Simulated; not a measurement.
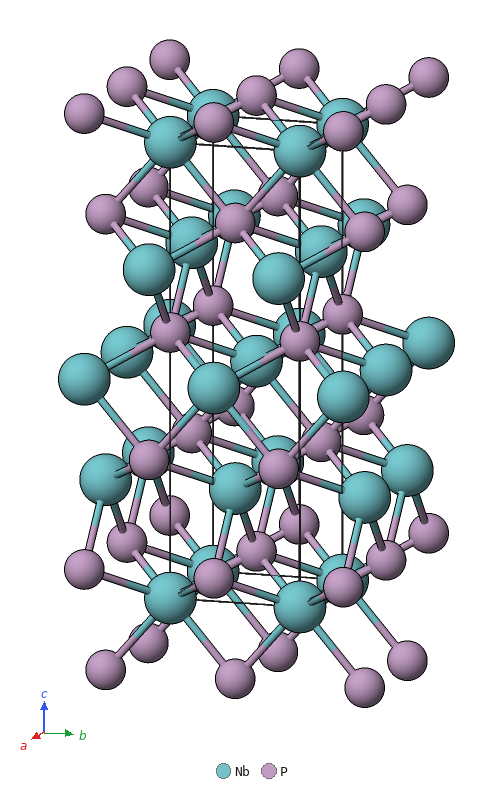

The figure gives a ball-and-stick picture of the atoms, viewed slightly off an axis. The frame is the conventional unit cell; atoms at its boundary are shown with their periodic copies. Periodic images bonded to atoms of the box are shown as well.

NbP, space group I4_1md (No. 109), a = 3.346 Å, b = 3.346 Å, c = 11.435 Å, α = 90.00°, β = 90.00°, γ = 90.00°. Its origin is a structure listed in the Materials Project. Earlier steps of the study, as a rule a relaxation of our own, may have changed the cell and positions, so they can lie some per cent off the listed ones. It was the input of a calculation with the program.

This one geometry was computed with an electronic-structure code (DFT, plane waves, PAW) at four levels of theory: PBE with spin-orbit coupling, LDA, r2SCAN and PBEsol.

Which level gives the highest pressure at this volume, and what does that say about its equilibrium volume?

Answer. Highest: PBE with spin-orbit coupling (0.0 GPa), which points to the largest equilibrium volume. Lowest, with the smallest volume: LDA (-8.4 GPa). Levels within 0.5 GPa of each other can't be told apart.

How does the band gap change with the level of theory?

Answer. All levels give a metal.

Collect the results in a table.

Answer.
| level | cutoff (eV) | k-mesh of the run's cell | gap (eV) | pressure (GPa) |
| --- | --- | --- | --- | --- |
| PBE with spin-orbit coupling | 420 | 14×14×14 | metal | 0.0 |
| LDA | 420 | 14×14×14 | metal | -8.4 |
| r2SCAN | 500 | 14×14×14 | metal | -0.6 |
| PBEsol | 420 | 14×14×14 | metal | -5.4 |

Gaps are taken on the k-mesh, the band path or extra points of each run.

Wall time of the runs with 4 atoms in the input: PBEsol single point, 12 s; LDA single point, 12 s; r2SCAN single point, 35 s; PBE single point with spin-orbit coupling, 82 s. They ran on 4 threads of Arm Neoverse V1. Launch command: `dft run input.yaml --threads 4 --pin off --max-ram 7168MiB --backend cpu --events-out ev --progress --plain --runs-dir out`. Each time covers all that its run computed. The hosts were shared, so the times are rough. The program was a development build.
